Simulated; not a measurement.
## Single-point calculation of MoS₂ (part 3 of 3)

The same run, continued: MoS₂ (R3m, 6 atoms in the cell); DFT LDA+U, scalar-relativistic, plane waves, PAW, Ueff = 4 eV on Mo atom 1 d; Ueff = 4 eV on Mo atom 4 d, spin-polarised; cutoff 420 eV, 7×7×4 k-mesh, Gaussian smearing of 0.05 eV, collinear spins. The structure derives from an entry of the Crystallography Open Database. It belongs to a series of runs on one base structure; here: random orbitals: harmonics, high filling.

Geometry of the input (Å; fractional positions):
```
1.5815  0.9131  6.1233
-1.5815  0.9131  6.1233
0.0000  -3.6523  12.2467
Mo 0.0000  0.0000  0.0000
S  0.7484  0.7484  0.3742
S  0.5849  0.5849  0.2924
Mo 0.0000  0.0000  0.5000
S  0.7484  0.7484  0.8742
S  0.5849  0.5849  0.7924
```

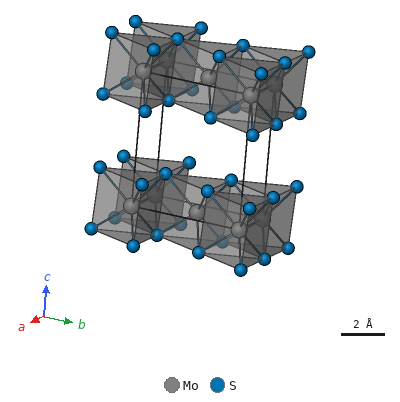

**Figure 1.** The structure (polyhedral view of the reduced cell, seen slightly off an axis; polyhedra are completed across the faces of the cell).

## What the program printed, continued
```
--- Forces (eV/Å), atoms counted from 1 ---
  atom   1  Mo     0.00000000     0.00049568    -0.00117360
  atom   2  S      0.00000000    -0.00013870     0.80807903
  atom   3  S      0.00000000    -0.00035027    -0.80690681
  atom   4  Mo     0.00000000     0.00049568    -0.00117360
  atom   5  S      0.00000000    -0.00013870     0.80807903
  atom   6  S      0.00000000    -0.00035027    -0.80690681
  max |Σ_I F_I| component: 1.34e-5 eV/Å
--- Stress (GPa, compression-positive) ---
       -1.067651       0.000000       0.000000
        0.000000      -1.050215      -0.001430
        0.000000      -0.001430       6.062708
  P = ⅓ Tr σ = 1.3149 GPa (13.149 kbar)
--- Band table (eV; the first three rows and the last of 120) ---
  k-point 0 ↑: bands = ["-50.4999", "-50.4567", "-24.9476", "-24.7170", "-24.6296", "-24.6228", "-24.5271", "-24.5264", "-4.3128", "-2.4469", "-2.3006", "-1.9222", "3.6212", "3.9954", "5.2518", "5.6580", "6.7072", "7.0693", "7.0699", "8.4365", "8.4370", "8.6618", "9.0750", "9.2226", "9.5587", "9.7209", "12.2780", "12.6573", "12.9575", "12.9579", "13.3967", "13.3969", "14.4033", "14.6026"]
  k-point 1 ↑: bands = ["-50.4933", "-50.4627", "-24.8881", "-24.7043", "-24.6425", "-24.6088", "-24.5908", "-24.5406", "-4.0692", "-2.6710", "-2.3798", "-2.0090", "3.8954", "4.2075", "5.5799", "5.9025", "6.6251", "6.8949", "7.3315", "7.7346", "8.0812", "8.7540", "8.7718", "8.9495", "9.4905", "9.9129", "12.3337", "12.3535", "12.6862", "12.9037", "13.1248", "13.3731", "14.2152", "14.4905"]
  k-point 2 ↑: bands = ["-50.4776", "-50.4776", "-24.7416", "-24.7416", "-24.6734", "-24.6734", "-24.5749", "-24.5749", "-3.4277", "-3.4277", "-2.2054", "-2.2054", "4.3701", "4.3702", "5.9575", "5.9575", "6.6359", "6.6359", "7.4136", "7.4136", "8.0103", "8.0103", "9.1083", "9.1083", "9.3780", "9.3780", "12.0753", "12.0753", "12.6387", "12.6387", "13.5238", "13.5238", "14.0701", "14.0701"]
  k-point 59 ↓: bands = ["-50.4735", "-50.4735", "-24.7641", "-24.7641", "-24.6652", "-24.6652", "-24.6015", "-24.6015", "-3.0805", "-3.0805", "-2.3775", "-2.3775", "4.9457", "4.9457", "6.0338", "6.0338", "6.3024", "6.3024", "6.7562", "6.7562", "7.8545", "7.8545", "8.9932", "8.9932", "9.1532", "9.1532", "12.2860", "12.2860", "12.7243", "12.7243", "13.0549", "13.0550", "14.6110", "14.6110"]
Occupation matrices written to [file]
--- Löwdin populations: 6 sites ---
  site symbol       q [e]    m [muB]
     0     Mo     13.7453    -0.0000
     1      S      6.0223    -0.0000
     2      S      6.0258    -0.0000
     3     Mo     13.7453     0.0000
     4      S      6.0223     0.0000
     5      S      6.0258     0.0000
  spilling = 0.007944 (of n_electrons = 52.000000)
--- Occupation matrices: 2 shells (run DFT+U table (all-electron-ortho-atomic); ε = 6.64e-4) ---
  Mo0 d_4D: site group C3v (3m); on the run's cell Cs (m)
  Mo0 d_4D up     Tr n = 2.6238  λ = 0.472 0.473 0.533 0.533 0.613  [2× yz 0.50 E(1.00)/A'(0.50) | 2× xy 0.50 E(1.00)/A'(0.50) | z2 1.00 A1(1.00)/A'(1.00)]
  Mo0 d_4D dn     Tr n = 2.6238  λ = 0.472 0.473 0.533 0.533 0.613  [2× yz 0.50 E(1.00)/A'(0.50) | 2× xy 0.50 E(1.00)/A'(0.50) | z2 1.00 A1(1.00)/A'(1.00)]
  specified occupation → Mo0 d_4D up: matrix, ‖Δ‖_F = 1.1217, Tr Δ = -0.6238, displaced = 1.2466, d_λ = 0.9954; orbital distance = 1.5811
  specified occupation → Mo0 d_4D dn: matrix, ‖Δ‖_F = 1.1346, Tr Δ = -2.5238, displaced = 1.2619, d_λ = 1.1346; orbital distance = 0.0000
  Mo3 d_4D: site group C3v (3m); on the run's cell Cs (m)
  Mo3 d_4D up     Tr n = 2.6238  λ = 0.472 0.473 0.533 0.533 0.613  [2× yz 0.50 E(1.00)/A'(0.50) | 2× xy 0.50 E(1.00)/A'(0.50) | z2 1.00 A1(1.00)/A'(1.00)]
  Mo3 d_4D dn     Tr n = 2.6238  λ = 0.472 0.473 0.533 0.533 0.613  [2× yz 0.50 E(1.00)/A'(0.50) | 2× xy 0.50 E(1.00)/A'(0.50) | z2 1.00 A1(1.00)/A'(1.00)]
  specified occupation → Mo3 d_4D up: matrix, ‖Δ‖_F = 1.1346, Tr Δ = -2.5238, displaced = 1.2619, d_λ = 1.1346; orbital distance = 0.0000
  specified occupation → Mo3 d_4D dn: matrix, ‖Δ‖_F = 1.1217, Tr Δ = -0.6238, displaced = 1.2466, d_λ = 0.9954; orbital distance = 1.5811
  Tr n, λ and their labels are of the run-group-symmetrised matrices; stabiliser: 8 of 8 elements of G0×{1,Θ} (closed), max defect 5.2e-6 at τ = 1.4e-4
```

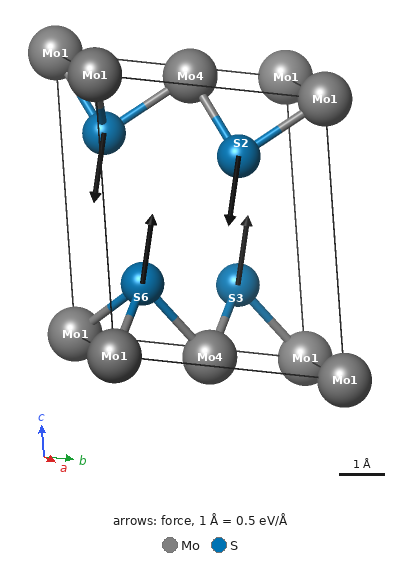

**Figure 2.** Forces on the atoms as black arrows (ball-and-stick view of the reduced cell, seen slightly off an axis; atoms are numbered from 1 in the order of the input); the smallest are left out. The largest act on all 4 S atoms (0.81 eV/Å). The geometry is not a stationary point of this energy.

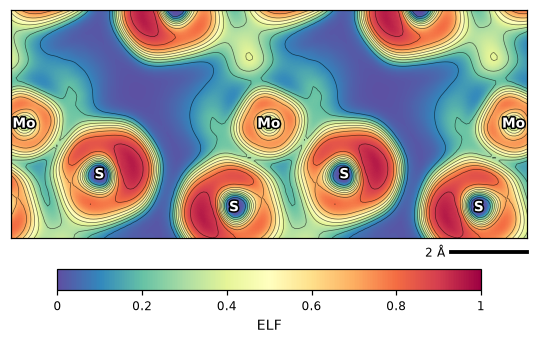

**Figure 3.** Electron localisation function on the (11̄0) plane of the calculation cell. The plane passes through Mo and S nuclei. Mo–S (2.36 Å): the ELF is about 0.45 at the midpoint. The strong features right at Mo lie inside the PAW spheres (semicore, d or f shells) and say nothing about bonding. The plotted fields are those of the smooth pseudo-waves, so they aren't physical inside the PAW spheres.

## Summary

- outcome: converged
- space group (tolerance 0.01 Å): R3m (160)
- electrons treated: 52
- free energy: −13159.7776 eV
- Fermi energy: 11.063 eV
- gap on the k-point mesh: 0.72 eV
- net moment of the cell: 0.00 μB
- integrated absolute moment: 0.00 μB
- pressure: 1.31 GPa
- largest force (length of the vector): 0.808 eV/Å
- wall time: 25 s (CPU time 96 s)
- peak memory: 0.64 GiB

## Remarks

Warnings of the run: starting moments were lost or changed; the typed occupations were not kept.

Hardware used: 4 threads of Arm Neoverse V2. The host was shared with other jobs. The program was a development build.
